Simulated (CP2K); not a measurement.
## BeS: 6 runs along one coordinate

System: BeS (2 atoms in the cell).
Method: Kohn-Sham DFT of a periodic cell, LDA, GTH-PADE with UZH-TZVP basis, no spin polarisation (CP2K 2026.2).

The 6 runs differ only in the geometry, by an even scaling of the cell at fixed fractional positions. The structure derives from an entry of the Crystallography Open Database.

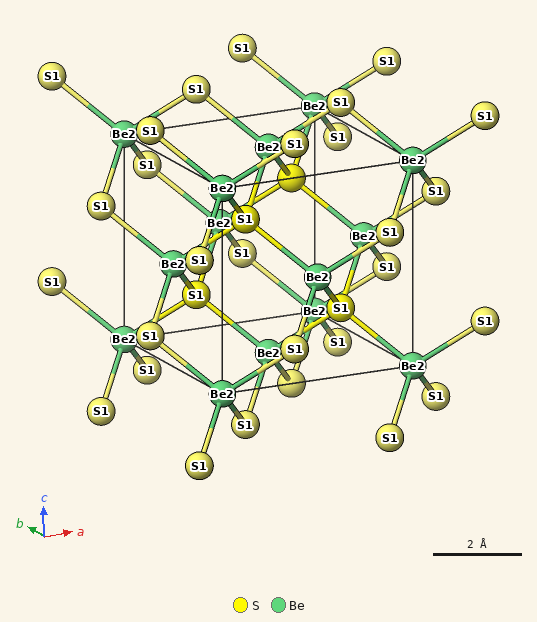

Figure 1. The structure of run 4 (ball-and-stick view of the cell 4 times as large as that of the calculation, set on its symmetry axes, seen at an oblique angle; neighbours outside the cell are drawn fainter; atoms are numbered from 1 in the order of the input). An atom can appear more than once, as a periodic image.

## Input of run 4
```
&GLOBAL
  PROJECT bes_eos
  RUN_TYPE ENERGY_FORCE
  PRINT_LEVEL LOW
&END GLOBAL
&FORCE_EVAL
  METHOD QS
  STRESS_TENSOR ANALYTICAL
  &DFT
    BASIS_SET_FILE_NAME BASIS_MOLOPT_UZH
    POTENTIAL_FILE_NAME GTH_POTENTIALS
    WFN_RESTART_FILE_NAME previous-RESTART.kp
    &MGRID
      CUTOFF 850
      REL_CUTOFF 60
      NGRIDS 5
    &END MGRID
    &QS
      METHOD GPW
      EPS_DEFAULT 1.0E-10
    &END QS
    &KPOINTS
      SCHEME MONKHORST-PACK 9 9 9
      GAMMA_CENTERED T
      SYMMETRY T
      SYMMETRY_BACKEND SPGLIB
    &END KPOINTS
    &SCF
      SCF_GUESS RESTART
      EPS_SCF 1.0E-6
      MAX_SCF 100
      ADDED_MOS 10
      CHOLESKY OFF
      EPS_EIGVAL 1.0E-7
      &DIAGONALIZATION ON
        ALGORITHM STANDARD
      &END DIAGONALIZATION
      &MIXING ON
        METHOD BROYDEN_MIXING
        ALPHA 0.4
        BETA 1.5
        NBUFFER 8
      &END MIXING
      &SMEAR ON
        METHOD FERMI_DIRAC
        ELECTRONIC_TEMPERATURE [K] 300.557
      &END SMEAR
    &END SCF
    &XC
      &XC_FUNCTIONAL
        &LDA_X
        &END LDA_X
        &LDA_C_PW
        &END LDA_C_PW
      &END XC_FUNCTIONAL
    &END XC
    &PRINT
      &KPOINTS ON
      &END KPOINTS
      &MULLIKEN ON
      &END MULLIKEN
      &MO ON
        ENERGIES T
        OCCUPATION_NUMBERS T
        &EACH
          QS_SCF 0
        &END EACH
        ADD_LAST NUMERIC
      &END MO
    &END PRINT
  &END DFT
  &SUBSYS
    &CELL
      A 3.4521802586 0.0000000000 0.0000000000
      B 1.7260901293 2.9896758023 0.0000000000
      C 1.7260901293 0.9965586008 2.8186933779
      PERIODIC XYZ
    &END CELL
    &COORD
      SCALED
      S   0.7500000000 0.7500000000 0.7500000000
      Be  0.0000000000 0.0000000000 0.0000000000
    &END COORD
    &KIND S
      BASIS_SET TZVP-MOLOPT-PBE-GTH-q6
      POTENTIAL GTH-PADE-q6
    &END KIND
    &KIND Be
      BASIS_SET TZVP-MOLOPT-PBE-GTH-q4
      POTENTIAL GTH-PADE-q4
    &END KIND
    &PRINT
      &ATOMIC_COORDINATES ON
      &END ATOMIC_COORDINATES
      &CELL ON
      &END CELL
      &SYMMETRY ON
      &END SYMMETRY
    &END PRINT
  &END SUBSYS
  &PRINT
    &FORCES ON
    &END FORCES
    &STRESS_TENSOR ON
    &END STRESS_TENSOR
  &END PRINT
&END FORCE_EVAL
```

Command:
```bash
OMP_NUM_THREADS=1 cp2k.psmp -i bes_eos.inp -o bes_eos.out
```

Run 3 differs from it as follows:
```diff
-      A 3.4521802586 0.0000000000 0.0000000000
-      B 1.7260901293 2.9896758023 0.0000000000
-      C 1.7260901293 0.9965586008 2.8186933779
+      A 3.4064506323 0.0000000000 0.0000000000
+      B 1.7032253161 2.9500727842 0.0000000000
+      C 1.7032253161 0.9833575948 2.7813552943
```

## Results, with one run withheld

```csv
run,volume per atom (Å³),"free energy per atom, from the lowest run given (meV)",pressure (GPa),gap on the mesh (eV)
1,13.405,6.17,4.67,3.95
2,13.690,0.00,2.29,4.00
3,13.975,?,?,?
4,14.546,4.22,−3.59,4.15
5,14.831,12.06,−5.20,4.19
6,15.116,22.63,−6.66,4.23
```

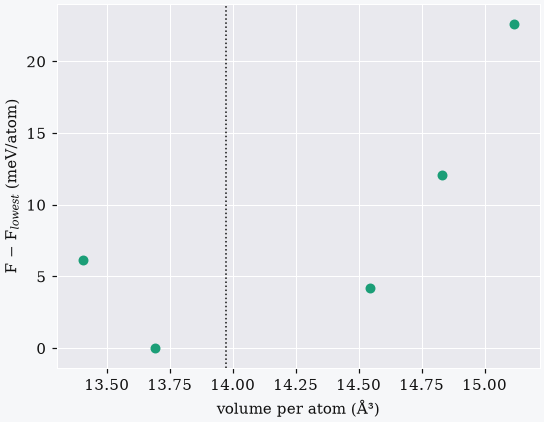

Figure 2. Free energy per atom of the runs given; the dotted line marks run 3.

Fit the runs given and predict run 3.

A cubic polynomial in V^(−2/3) (the Birch–Murnaghan form), fitted to the 5 runs given, misses them by under 0.01 meV per atom. With x = V^(−2/3) − 0.16980 Å⁻², it reads F = −0.24553 − 1591.4 x + 3.3302e+05 x² − 1.9292e+05 x³ (meV per atom). At run 3 it gives −2.14 meV per atom, and the run itself gives −2.14. The slope of the fit gives a pressure −dF/dV of 0.14 GPa there, and the run prints 0.14 GPa. The fit has its minimum at 13.995 Å³ per atom, where V d²F/dV² gives 100 GPa: the bulk modulus at this level, since symmetry fixes the shape and the positions. The gap on the mesh goes, without turning, from 3.95 eV in run 1 to 4.23 eV in run 6; run 3 has 4.05 eV. These are gaps of this functional on this mesh, which can miss the band edges; they aren't the measured gap.

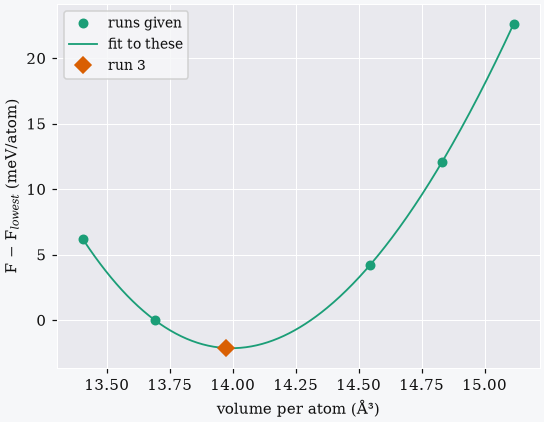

Figure 3. The fit and the withheld run.

## Some lines of the output (run 3)
```
[...]
 MO| Band gap:            0.239391 a.u.          6.514156 eV
 MO| Band gap:            0.264646 a.u.          7.201396 eV
 MO| Band gap:            0.264431 a.u.          7.195537 eV
 MO| Band gap:            0.252748 a.u.          6.877614 eV
 MO| Band gap:            0.249139 a.u.          6.779410 eV
 MO| Band gap:            0.268631 a.u.          7.309821 eV
 MO| Band gap:            0.270439 a.u.          7.359030 eV
 MO| Band gap:            0.273758 a.u.          7.449343 eV
 MO| Band gap:            0.264284 a.u.          7.191532 eV
 MO| Band gap:            0.257876 a.u.          7.017155 eV
 MO| Band gap:            0.279000 a.u.          7.591973 eV
 MO| Band gap:            0.269901 a.u.          7.344391 eV
 MO| Band gap:            0.302990 a.u.          8.244774 eV
 MO| Band gap:            0.323862 a.u.          8.812742 eV
```

Cost: 6 timed runs behind this (LDA single point; inputs of 2 atoms) took 15 to 16 s of wall time each (median 16 s), on one thread of Intel Xeon Platinum 8488C (Sapphire Rapids). The hosts were shared with other jobs.
